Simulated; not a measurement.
## Single-point calculation of LiNbO3 (part 1 of 2)

System: LiNbO3 (slab, 30 atoms in the cell).
Method: DFT PBEsol, scalar-relativistic, plane waves, PAW, no spin polarisation.

The structure derives from an entry of the Crystallography Open Database. It belongs to a series of runs on one base structure; here: (1 0 1) slab cut from the bulk. Figures and captions count atoms from 1; the log counts them from 0 in places.

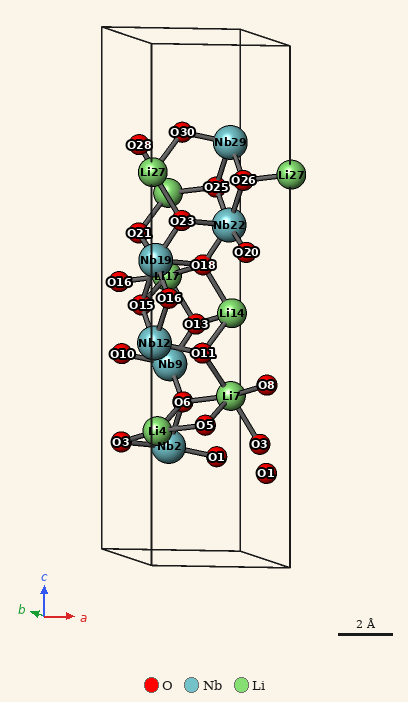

Figure 1. The structure (ball-and-stick view of the cell of the calculation, with the vacuum cut short, seen slightly off an axis; atoms are numbered from 1 in the order of the input). An atom can appear more than once, as a periodic image.

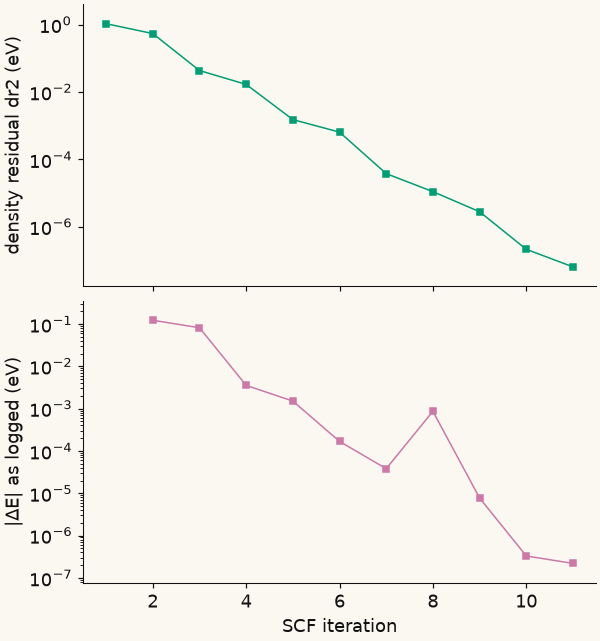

Figure 2. Convergence of the self-consistent field: density residual dr2 and size of the energy change against the SCF iteration. The residual falls at every step.

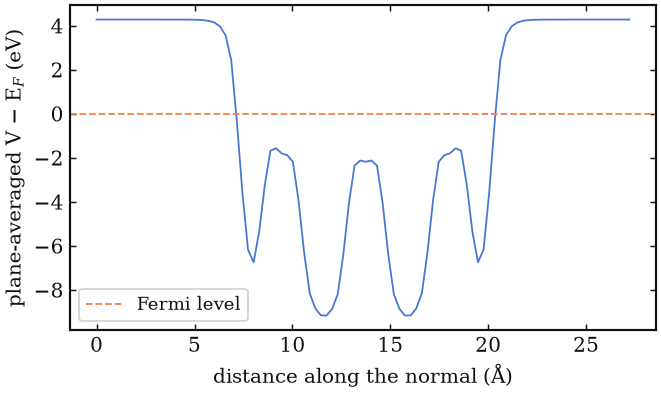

Figure 3. Plane average of the electrostatic potential energy of an electron across the cell, from the Fermi level. The vacuum level lies 4.28 eV above the Fermi level.

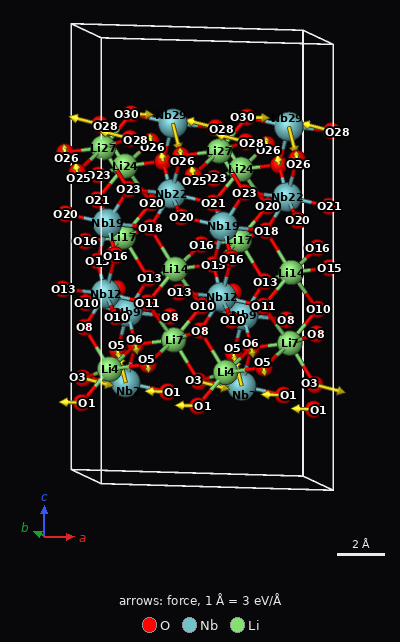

Figure 4. Forces on the atoms as yellow arrows (ball-and-stick view of the 2 × 1 repeat of the cell, with the vacuum cut short, seen slightly off an axis; bonded neighbours outside the cell are drawn too; atoms are numbered from 1 in the order of the input); the smallest are left out. The largest act on O3, O28 (4.37 eV/Å); Nb2, Nb29 (3.94 eV/Å); O1, O30 (3.14 eV/Å); O6, O25 (1.47 eV/Å). The geometry is not a stationary point of this energy.

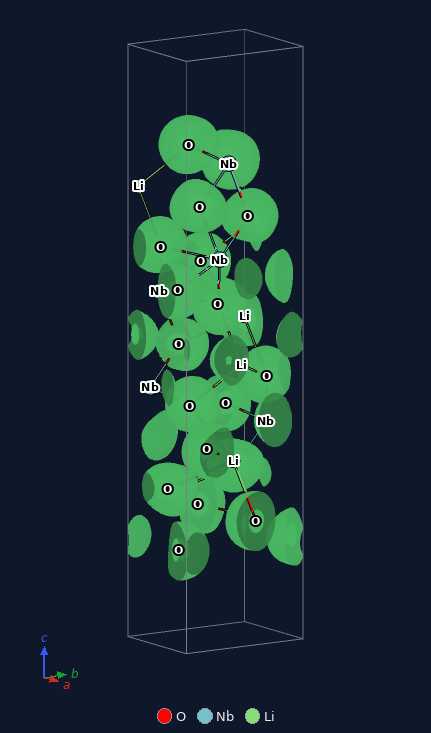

Figure 5. Isosurface of the electron localisation function at 0.7 (green), seen slightly off an axis. Only the valence region is drawn (cores and ρ < 0.01 e/Å³ removed). Sticks mark near contacts. Values along some short contacts: Nb–O (1.89 Å): the ELF peaks at about 0.80 in the valence shell of O, 0.6 Å from its nucleus, and drops to about 0.35 between the two atoms. Li–O (2.14 Å): the ELF is about 0.50 at the midpoint. The fields are those of the smooth PAW valence density.

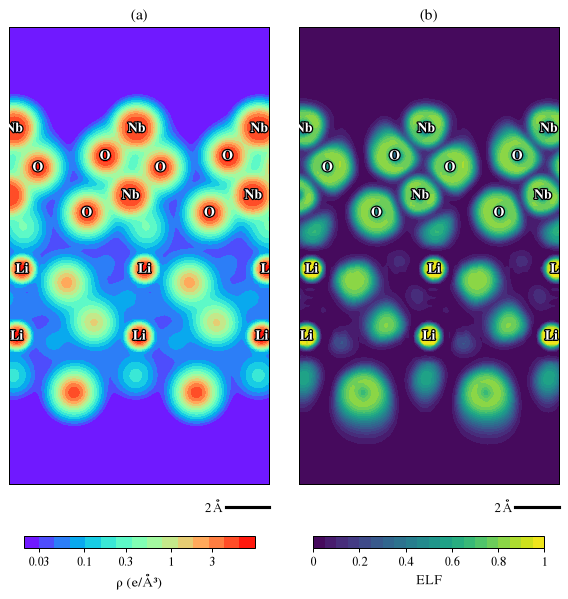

Figure 6. (a) valence charge density (pseudo); (b) electron localisation function on the (100) plane of the calculation cell, a cut from vacuum to vacuum. Nb–O (1.89 Å): ρ at the midpoint is about 1.2 e/Å³; the ELF peaks at about 0.80 in the valence shell of O, 0.6 Å from its nucleus, and drops to about 0.35 between the two atoms. Nb–O (2.12 Å): the density is about 0.65 e/Å³ at the midpoint; the ELF peaks at about 0.80 in the valence shell of O, 0.6 Å from its nucleus, and drops to about 0.20 between the two atoms. The density dies away to nearly zero in the vacuum. The strong features right at Li and Nb lie inside the PAW spheres (semicore, d or f shells) and say nothing about bonding.

The input and output of the run follow.

### The input
```yaml
crystal:
  lattice:
    - [5.1951977187, 0.0, 0.0]
    - [-2.5975988593, 4.9596543337, 0.0]
    - [0.0, 0.0, 27.4958132697]
  atoms:
    - { symbol: O, position: [0.8371933402, 0.0197662174, 0.2727688003] }
    - { symbol: Nb, position: [0.4402563294, 0.8805126588, 0.2885776329] }
    - { symbol: O, position: [0.997831763, 0.5998454551, 0.2996839626] }
    - { symbol: Li, position: [0.1509798552, 0.3019597104, 0.3216839127] }
    - { symbol: O, position: [0.4347703041, 0.1283430003, 0.334504927] }
    - { symbol: O, position: [0.4766944226, 0.694586453, 0.3535531424] }
    - { symbol: Li, position: [0.7604848714, 0.5209697429, 0.3663741566] }
    - { symbol: O, position: [0.9136329636, 0.2230839981, 0.3883741067] }
    - { symbol: Nb, position: [0.4712083972, 0.9424167945, 0.3994804364] }
    - { symbol: O, position: [0.0742713864, 0.8031632358, 0.415289269] }
    - { symbol: O, position: [0.4743482491, 0.2940760352, 0.4287397657] }
    - { symbol: Nb, position: [0.0774112383, 0.1548224765, 0.4445485982] }
    - { symbol: O, position: [0.6349866719, 0.8741552729, 0.4556549279] }
    - { symbol: Li, position: [0.7881347641, 0.5762695281, 0.477654878] }
    - { symbol: O, position: [0.0719252129, 0.402652818, 0.4904758923] }
    - { symbol: O, position: [0.1138493314, 0.9688962707, 0.5095241077] }
    - { symbol: Li, position: [0.3976397803, 0.7952795606, 0.522345122] }
    - { symbol: O, position: [0.5507878725, 0.4973938159, 0.5443450721] }
    - { symbol: Nb, position: [0.1083633061, 0.2167266122, 0.5554514018] }
    - { symbol: O, position: [0.7114262953, 0.0774730536, 0.5712602343] }
    - { symbol: O, position: [0.111503158, 0.5683858529, 0.584710731] }
    - { symbol: Nb, position: [0.7145661471, 0.4291322943, 0.6005195636] }
    - { symbol: O, position: [0.2721415807, 0.1484650906, 0.6116258933] }
    - { symbol: Li, position: [0.4252896729, 0.8505793459, 0.6336258434] }
    - { symbol: O, position: [0.7090801218, 0.6769626358, 0.6464468576] }
    - { symbol: O, position: [0.7510042403, 0.2432060885, 0.665495073] }
    - { symbol: Li, position: [0.0347946892, 0.0695893784, 0.6783160873] }
    - { symbol: O, position: [0.1879427814, 0.7717036336, 0.7003160374] }
    - { symbol: Nb, position: [0.745518215, 0.49103643, 0.7114223671] }
    - { symbol: O, position: [0.3485812042, 0.3517828713, 0.7272311997] }
basis:
  ecutwfc: 420
kpoints:
  mp_grid: { grid: [6, 6, 1] }
hamiltonian:
  xc: pbesol
scf:
  occupations: { method: gaussian, width: 0.05 }
output:
  forces: true
  stress: true
  eigenvalues: true
  write_density: true
  write_potential: true
  elf: true
  volumetric_format: npy
efield:
  axis: 3
  dipole_correction: true
  ramp_width: 0.04
```

Run as:
```bash
dft run input.yaml --threads 4 --pin off --max-ram 10240MiB --backend cpu --events-out ev --progress --plain --runs-dir out
```

### Log
```
Engine: dft, x86_64-unknown-linux-gnu
Pseudopotentials: kind: paw
Pseudopotential: O, paw, valence charge 6, recommended cutoff 420 eV (normal), O.paw
Pseudopotential: Nb, paw, valence charge 13, recommended cutoff 420 eV (normal), Nb.paw
Pseudopotential: Li, paw, valence charge 3, recommended cutoff 420 eV (normal), Li.paw
Functional definition: PBEsol
  exchange = pbesol_x
  correlation = pbesol_c
Crystal: 30 atoms, lattice volume = 708.468 Å³
Basis set: ecut = 420 eV, 13895 PW (Γ), exchange–correlation on 72×80×384 points (8 copies of the dense FFT grid, shifted against one another)
Bands: 132, of which v1, the nominal top of the filled ones, is band 102 counted from 1 (101 counted from 0)
Symmetry: 1 space group operations
k-points: 20 of 36 (time reversal used)
Non-local potential: O, projectors of the file, l = 0: 2, l = 1: 2, l = 2: 1
Non-local potential: Nb, projectors of the file, l = 0: 3, l = 1: 2, l = 2: 2, l = 3: 1
Non-local potential: Li, projectors of the file, l = 0: 3, l = 1: 2, l = 2: 1
PAW form: soft (Blöchl's): semilocal exchange-correlation on the pseudo side does not see the compensation charge
PAW frozen core: O, regenerated for the run's functional, and the local potential with it (the file was generated under x = pbe(κ = 0.804, μ = 0.2195149727645171), c = pbe(β = 0.06672455060314922))
PAW frozen core: Nb, regenerated for the run's functional, and the local potential with it (the file was generated under x = pbe(κ = 0.804, μ = 0.2195149727645171), c = pbe(β = 0.06672455060314922))
PAW one-centre angular grid: O, 110 points (default); XC on 64 Gauss nodes
PAW one-centre angular grid: Nb, 590 points (default); XC on 64 Gauss nodes
PAW one-centre angular grid: Li, 110 points (default); XC on 64 Gauss nodes
Initial density: superposition of atomic densities (neutral atoms: chi_scale 0, normalization atom), corrected by the library's trained network
Initial wavefunctions: pseudopotential atomic-orbital guess
Functional: x = pbesol(κ = 0.804, μ = 0.12345679012345678), c = pbesol(β = 0.046)
```

The PBEsol single point behind this (30 atoms in its input) took 59 s on 4 threads of Intel Xeon Platinum 8488C (Sapphire Rapids), with a peak memory of 2.8 GiB. The host was shared, and the program was a development build.
